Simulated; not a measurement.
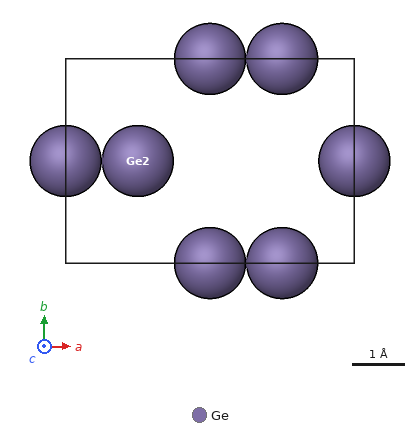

Figure 1. The structure as given in the input (spheres-only view of the cell 2 times as large as that of the calculation, set on its symmetry axes, along the c axis; atoms are numbered from 1 in the order of the input). An atom can appear more than once, as a periodic image.

## Two runs on Ge

System: Ge (C2/m, 2 atoms in the cell).
Method of the first run: DFT PBEsol, scalar-relativistic, plane waves, PAW, no spin polarisation.

The structure derives from an entry of the Crystallography Open Database. Text and figures count atoms from 1; the logs count them from 0 in places.

**Input, the first run**
```yaml
crystal:
  lattice:
    - [0.0, 2.82877, 2.82877]
    - [2.82877, 0.0, 2.82877]
    - [2.82877, 2.82877, 0.0]
  atoms:
    - { symbol: Ge, position: [0.5, 0.4292978927, 0.5] }
    - { symbol: Ge, position: [0.75, 0.75, 0.75] }
basis:
  ecutwfc: 420
kpoints:
  mp_grid: { grid: [14, 14, 14] }
hamiltonian:
  xc: pbesol
scf:
  occupations: { method: gaussian, width: 0.15 }
output:
  forces: true
  stress: true
  eigenvalues: true
```

Launched with:
```bash
dft run input.yaml --threads 1 --pin off --max-ram 2560MiB --backend cpu --events-out ev --progress --plain --runs-dir out
```

Hardware: 1 thread of Intel Xeon @ 2.50GHz (Skylake/Cascade Lake), 189 GiB of memory available, shared host.

**Output, shortened to warnings, some set-up lines, iterations and results (the first run)**
```
Basis set: ecut = 420 eV, 893 PW (Γ), exchange–correlation on 54×54×54 points (8 copies of the dense FFT grid, shifted against one another)
Symmetry: 4 space group operations
k-points: 744 of 2744
Initial density: superposition of atomic densities (neutral atoms: chi_scale 0, normalization atom), corrected by the library's trained network
[...]
SCF iter   1: F=—  HF=-8506.553987 eV  |F-HF|=—  |Δ(HF+E_count)|=         —  Δρ=2.48e-3  dr2=2.85e-3  ethr=1.77e-3  ⟨swp⟩=5.3  Hψ=62200  notcnv=0
SCF iter   2: F=—  HF=-8506.552578 eV  |F-HF|=—  |Δ(HF+E_count)|=   1.41e-3  Δρ=1.77e-3  dr2=1.56e-3  ethr=1.02e-5  ⟨swp⟩=1.2  Hψ=19704  notcnv=0
SCF iter   3: F=—  HF=-8506.552704 eV  |F-HF|=—  |Δ(HF+E_count)|=   1.26e-4  Δρ=1.02e-3  dr2=2.29e-4  ethr=5.58e-6  ⟨swp⟩=2.0  Hψ=23817  notcnv=0
SCF iter   4: F=—  HF=-8506.552438 eV  |F-HF|=—  |Δ(HF+E_count)|=   2.66e-4  Δρ=3.74e-4  dr2=8.25e-5  ethr=8.17e-7  ⟨swp⟩=2.0  Hψ=22406  notcnv=0
SCF iter   5: F=—  HF=-8506.552463 eV  |F-HF|=—  |Δ(HF+E_count)|=   2.50e-5  Δρ=1.91e-4  dr2=1.16e-5  ethr=2.95e-7  ⟨swp⟩=2.0  Hψ=15285  notcnv=0
SCF iter   6: F=—  HF=-8506.552468 eV  |F-HF|=—  |Δ(HF+E_count)|=   5.61e-6  Δρ=2.54e-5  dr2=1.40e-7  ethr=4.13e-8  ⟨swp⟩=2.0  Hψ=23830  notcnv=0
SCF iter   7: F=-8506.552468 eV  HF=-8506.552468 eV  |F-HF|=9.03e-8  |Δ(HF+E_count)|=   2.68e-7  Δρ=1.49e-5  dr2=4.28e-8  ethr=3.57e-10  ⟨swp⟩=5.0  Hψ=53042  notcnv=0
SCF 1 converged in 7 iterations: F = -8506.552468 eV  dr2 = 4.28e-8
SCF converged after 7 iterations
Free energy (F): -8506.552468 eV
Harris-Foulkes:  -8506.552468 eV  (|F-HF|=9.03e-8)
Internal energy: -8506.549866 eV  (E = F + TS)
E sigma→0 (E₀):  -8506.551167 eV
Entropy (-TS):   -0.002602 eV (-1.301 meV/atom)
Fermi energy:    8.643204 eV
--- Per-component energies (eV) ---
  E_band       = -304.881338
  E_kinetic    = 223.596105
  E_local      = -4961.788966  (includes V_loc(G=0)·N_el)
  E_nonlocal   = 840.232775
  E_hartree    = 2174.334730
  E_xc         = -150.204185
  E_vxc        = -129.780619  (∫ρ·V_xc dr)
  E_paw        = -3957.808221  (= ΣΔE_a)
  E_vpaw       = -625.828187  (= ΣTr[D̂ρ^β])
  E_aug_tail   = 0.000584  (compensation charges beyond the density's cutoff)
  E_ewald      = -2676.748560
  E_core_change = 1.835872  (= ΣΔE_core)
  E_smearing   = -0.002602  (= −TS)
  E_closure    = -0.000000  (closes the sum)
  Σ components = -8506.552468   (vs F -8506.552468, Δ=0.00e0)
--- Forces (eV/Å), atoms counted from 1 ---
  atom   1  Ge     2.19146051    -1.16509936     2.19146051
  atom   2  Ge    -2.19146051     1.16509936    -2.19146051
  max |Σ_I F_I| component: 0.00e0 eV/Å
--- Stress (GPa, compression-positive) ---
        2.481229      -6.884184       2.770437
       -6.884184       4.706503      -6.884184
        2.770437      -6.884184       2.481229
  P = ⅓ Tr σ = 3.2230 GPa (32.230 kbar)
```

The second run used a changed input.

**The two runs side by side**

| quantity | the first run | the second run |
| --- | --- | --- |
| outcome | converged | converged |
| free energy per atom (eV) | −4253.2762 | −4253.3598 |
| energy per atom, smearing taken to zero (eV) | −4253.2756 | −4253.3594 |
| gap on the mesh (eV) | 0.00 | 0.00 |
| pressure (GPa) | 3.22 | 2.26 |
| largest force (eV/Å) | 3.311 | 2.486 |
| SCF iterations | 7 | 7 |
| irreducible k-points | 744 | 1376 |
| plane waves at Γ | 893 | 893 |
| wall time (shared host) | 60 s | 93 s |

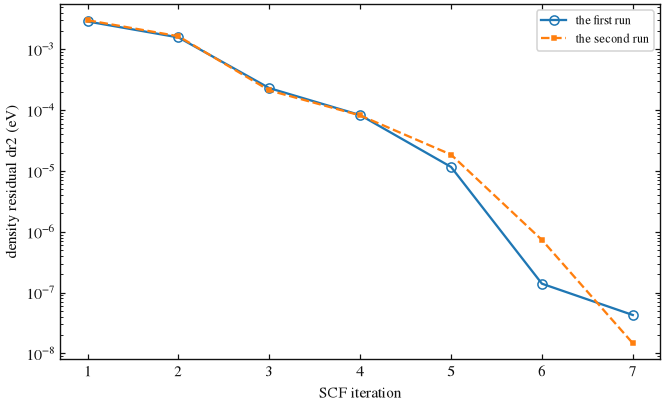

Figure 2. Convergence of the two runs: density residual dr2 against the SCF iteration. The first run takes 7 iterations in all, and the second run takes 7.

What was changed in the input?

The change (lines with − go, lines with + come):
```diff
-    - { symbol: Ge, position: [0.5, 0.4292978927, 0.5] }
+    - { symbol: Ge, position: [0.5176755268, 0.4469734195, 0.4823244732] }
```

With the same functional and potentials, the second run lies 83.6 meV per atom lower. The pressure goes from 3.22 to 2.26 GPa. The largest force goes from 3.311 to 2.486 eV/Å. The number of SCF iterations is the same. The irreducible k-points go from 744 to 1376. On the same kind of shared host the second run took about 1.5 times as long.

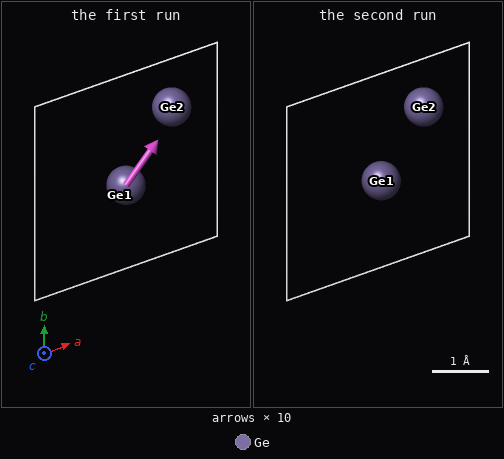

Figure 3. The two input geometries at one scale (ball-and-stick view of the cell of the calculation, along the c axis). The pink arrows on the first give the shifts of the atoms relative to the cell, magnified 10 times. Ge1 moves most: 0.100 Å. The cell stays as it was. Among the contacts that change: Ge1–Ge2 2.466 → 2.402 Å.

**Output, shortened to warnings, some set-up lines, iterations and results (the second run)**
```
Basis set: ecut = 420 eV, 893 PW (Γ), exchange–correlation on 54×54×54 points (8 copies of the dense FFT grid, shifted against one another)
Symmetry: 2 space group operations
k-points: 1376 of 2744
Initial density: superposition of atomic densities (neutral atoms: chi_scale 0, normalization atom), corrected by the library's trained network
[...]
SCF iter   1: F=—  HF=-8506.721118 eV  |F-HF|=—  |Δ(HF+E_count)|=         —  Δρ=2.51e-3  dr2=2.99e-3  ethr=1.77e-3  ⟨swp⟩=5.3  Hψ=114722  notcnv=0
SCF iter   2: F=—  HF=-8506.719760 eV  |F-HF|=—  |Δ(HF+E_count)|=   1.36e-3  Δρ=1.77e-3  dr2=1.63e-3  ethr=1.07e-5  ⟨swp⟩=1.1  Hψ=35960  notcnv=0
SCF iter   3: F=—  HF=-8506.719862 eV  |F-HF|=—  |Δ(HF+E_count)|=   1.02e-4  Δρ=9.86e-4  dr2=2.10e-4  ethr=5.82e-6  ⟨swp⟩=2.0  Hψ=44040  notcnv=0
SCF iter   4: F=—  HF=-8506.719665 eV  |F-HF|=—  |Δ(HF+E_count)|=   1.97e-4  Δρ=2.83e-4  dr2=8.15e-5  ethr=7.49e-7  ⟨swp⟩=2.0  Hψ=44040  notcnv=0
SCF iter   5: F=—  HF=-8506.719673 eV  |F-HF|=—  |Δ(HF+E_count)|=   7.80e-6  Δρ=1.58e-4  dr2=1.85e-5  ethr=2.91e-7  ⟨swp⟩=2.2  Hψ=42779  notcnv=0
SCF iter   6: F=—  HF=-8506.719682 eV  |F-HF|=—  |Δ(HF+E_count)|=   8.38e-6  Δρ=3.36e-5  dr2=7.33e-7  ethr=6.60e-8  ⟨swp⟩=2.0  Hψ=30289  notcnv=0
SCF iter   7: F=-8506.719682 eV  HF=-8506.719682 eV  |F-HF|=5.60e-9  |Δ(HF+E_count)|=   6.26e-7  Δρ=7.11e-6  dr2=1.47e-8  ethr=3.57e-10  ⟨swp⟩=3.0  Hψ=98321  notcnv=0
SCF 1 converged in 7 iterations: F = -8506.719682 eV  dr2 = 1.47e-8
SCF converged after 7 iterations
Free energy (F): -8506.719682 eV
Harris-Foulkes:  -8506.719682 eV  (|F-HF|=5.60e-9)
Internal energy: -8506.717885 eV  (E = F + TS)
E sigma→0 (E₀):  -8506.718784 eV
Entropy (-TS):   -0.001797 eV (-0.899 meV/atom)
Fermi energy:    8.658885 eV
--- Per-component energies (eV) ---
  E_band       = -303.956122
  E_kinetic    = 223.471825
  E_local      = -4954.971702  (includes V_loc(G=0)·N_el)
  E_nonlocal   = 840.271023
  E_hartree    = 2171.547717
  E_xc         = -150.141740
  E_vxc        = -129.711026  (∫ρ·V_xc dr)
  E_paw        = -3957.967613  (= ΣΔE_a)
  E_vpaw       = -626.121346  (= ΣTr[D̂ρ^β])
  E_aug_tail   = 0.000540  (compensation charges beyond the density's cutoff)
  E_ewald      = -2680.763808
  E_core_change = 1.835872  (= ΣΔE_core)
  E_smearing   = -0.001797  (= −TS)
  E_closure    = -0.000000  (closes the sum)
  Σ components = -8506.719682   (vs F -8506.719682, Δ=0.00e0)
--- Forces (eV/Å), atoms counted from 1 ---
  atom   1  Ge     2.13415170    -0.58099804     1.13510591
  atom   2  Ge    -2.13415170     0.58099804    -1.13510591
  max |Σ_I F_I| component: 0.00e0 eV/Å
--- Stress (GPa, compression-positive) ---
        1.080391      -3.297169       1.394919
       -3.297169       3.100721      -6.590681
        1.394918      -6.590681       2.592093
  P = ⅓ Tr σ = 2.2577 GPa (22.577 kbar)
```
